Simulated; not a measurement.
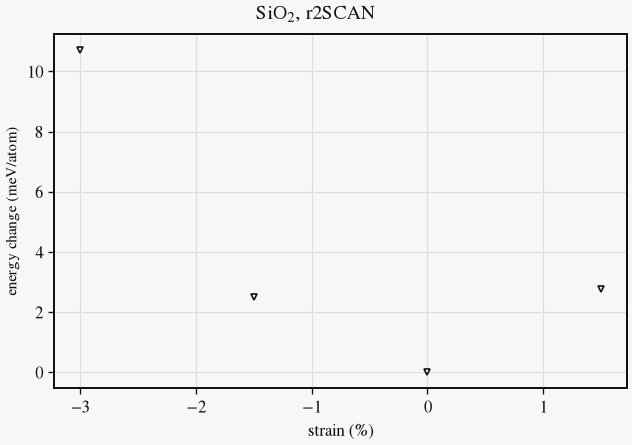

**Figure.** Energy change against strain for SiO₂, space group I-42d (No. 122).

The energy rises on both sides of the starting structure, which is therefore the lowest of these points. The energy change is 10.70 meV/atom at strain −3.0 % and 2.77 meV/atom at 1.5 %; the lowest computed point is at strain 0.0 % (0.00 meV/atom), and no other minimum shows among the points.

Computed with an electronic-structure code: energy, stress and cell of a relaxed crystal along a series of strains, atoms and what the cell freedom names relaxed within the symmetry; plane waves with PAW datasets, Γ-centred k mesh; energies extrapolated to zero smearing. Level: r2SCAN, no spin polarisation.

- wave cutoff: 500 eV
- k mesh: 6×6×4
- occupations: Gaussian
- smearing width: 0.02 eV
- strain kind: isotropic
- cell freedom: cell held, all vectors scaled

Cell as given: a = 4.949 Å, b = 4.949 Å, c = 7.318 Å, α = 90.00°, β = 90.00°, γ = 90.00°; 12 atoms.

Input of one of the runs behind the figure:
```
crystal:
  lattice:
    - [4.9487821912, 0.0, 0.0]
    - [0.0, 4.9487821912, 0.0]
    - [0.0, 0.0, 7.3178530048]
  atoms:
    - { symbol: Si, position: [0.0, 0.0, 0.0] }
    - { symbol: Si, position: [0.0, 0.5, 0.25] }
    - { symbol: Si, position: [0.5, 0.5, 0.5] }
    - { symbol: Si, position: [0.5, 0.0, 0.75] }
    - { symbol: O, position: [0.0974564812, 0.25, 0.125] }
    - { symbol: O, position: [0.25, 0.5974564812, 0.375] }
    - { symbol: O, position: [0.75, 0.4025435188, 0.375] }
    - { symbol: O, position: [0.9025435188, 0.75, 0.125] }
    - { symbol: O, position: [0.5974564812, 0.75, 0.625] }
    - { symbol: O, position: [0.75, 0.0974564812, 0.875] }
    - { symbol: O, position: [0.25, 0.9025435188, 0.875] }
    - { symbol: O, position: [0.4025435188, 0.25, 0.625] }
basis:
  ecutwfc: 500
kpoints:
  mp_grid: { grid: [6, 6, 4] }
hamiltonian:
  xc: r2scan
scf:
  occupations: { method: gaussian, width: 0.02 }
output:
  forces: true
  stress: true
  eigenvalues: true
```

Run as:
```bash
dft run input.yaml --threads 1 --pin off --max-ram 2560MiB --backend cpu --events-out ev --progress --plain --runs-dir out
```

Wall times with 12 atoms in the input: r2SCAN single point, 34 s; r2SCAN relaxation (3 runs), 3 to 4.7 min each. They ran on one thread of Arm Neoverse V2. This isn't a like-for-like benchmark. The hosts were shared with other jobs. The program was a development build.
